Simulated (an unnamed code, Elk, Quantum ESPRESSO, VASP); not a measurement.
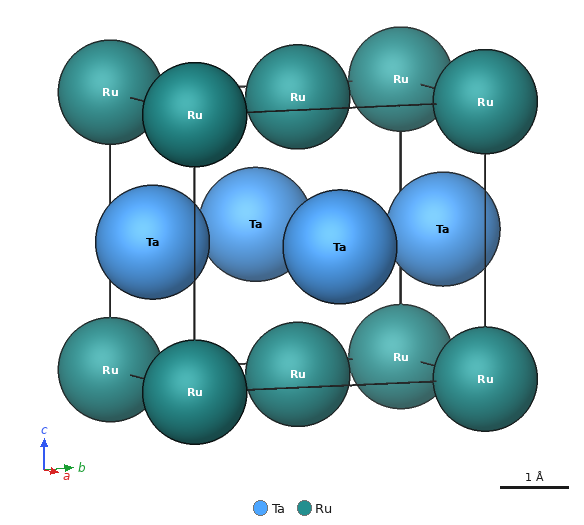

TaRu, space group Cmmm (No. 65), a = 3.308 Å, b = 4.683 Å, c = 4.162 Å, α = 90.00°, β = 90.00°, γ = 90.00° (16.12 Å³/atom). Spheres-only representation of a periodic structure, projected slightly off an axis. One conventional unit cell is framed, with atoms on its boundary repeated. The cell is a structure listed in the Materials Project. It needn't be the stable form of this composition.

The cell was scaled uniformly, at fixed shape and fractional positions, in four programs or potential sets. Alike in all runs: functional PBE; k mesh 10 × 10 × 7 on the run's cell of 2 atoms; occupations fermi-dirac, width 0.05 eV; no spin polarisation; no spin-orbit coupling.

Energies from VASP (PBE potentials, release 64 Ta_pv, Ru_pv):

| volume (Å³/atom) | E − E(lowest point) (meV/atom) |
| --- | --- |
| 15.155 | 46.02 |
| 15.477 | 19.06 |
| 15.800 | 4.13 |
| 16.122 | 0.00 |
| 16.445 | 5.55 |
| 16.767 | 19.80 |
| 17.090 | 41.85 |

**Fit a third-order Birch-Murnaghan equation of state to these points.**

V0 = 16.09 Å³/atom, B0 = 242 GPa and B0′ = 4.4. V0 lies 0.2 % below the volume of the cell as given.

The same fit in all programs:

| program | V0 (Å³/atom) | B0 (GPa) | B0′ |
| --- | --- | --- | --- |
| VASP (PBE potentials, release 64 Ta_pv, Ru_pv) | 16.09 | 242 | 4.4 |
| unnamed code (unnamed-code PAW soft_1) | 16.08 | 242 | 4.4 |
| Elk (all-electron) | ? | ? | ? |
| Quantum ESPRESSO (SSSP 1.3 efficiency) | 16.06 | 242 | 4.4 |

**Estimate the row of Elk (all-electron).**

V0 = 16.08 Å³/atom, B0 = 241 GPa and B0′ = 4.3. The other rows span 16.06 to 16.09 Å³/atom and 242 to 242 GPa.

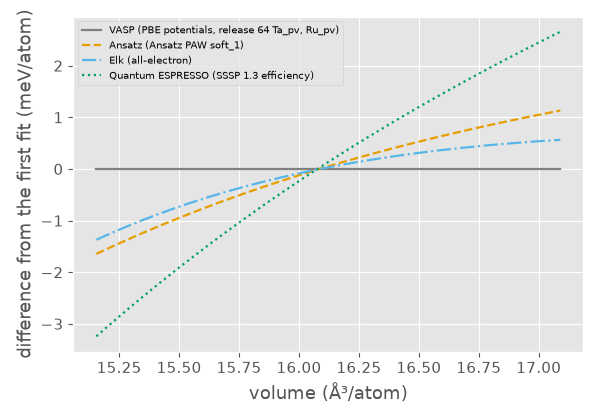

Each fitted curve, counted from its own minimum, less that of VASP (PBE potentials, release 64 Ta_pv, Ru_pv). With one functional throughout, the spread comes from potentials, basis sets and numerical settings; B0′ is uncertain by a few tenths over so narrow a range.

Caveat: the cell was scaled at fixed shape and fractional positions, which overstates the stiffness of a crystal with free parameters, most of all of layers and chains.

Time and hardware:

- VASP: on 1 core of an Intel Xeon Platinum 8488C (Sapphire Rapids), started by `mpirun -np 1 vasp_std > vasp.out`.
- unnamed code: 21 s of wall time on 1 thread of an Intel Xeon at 2.3 GHz.
- Elk: on 4 threads of an Arm Neoverse V2, started by `OMP_NUM_THREADS=4 elk`.
- Quantum ESPRESSO: on 2 cores (one MPI rank each) of an Arm Neoverse V1, started by `OMP_NUM_THREADS=1 mpirun -n 2 pw.x -nk 2 -in pw.in > pw.out`.

Each time is that of a single run on a shared host, so it is rough. The unnamed code's time covers its whole scan over volumes. A run may also have computed things that aren't shown. The unnamed code was a development build. Quantum ESPRESSO was version 7.5.
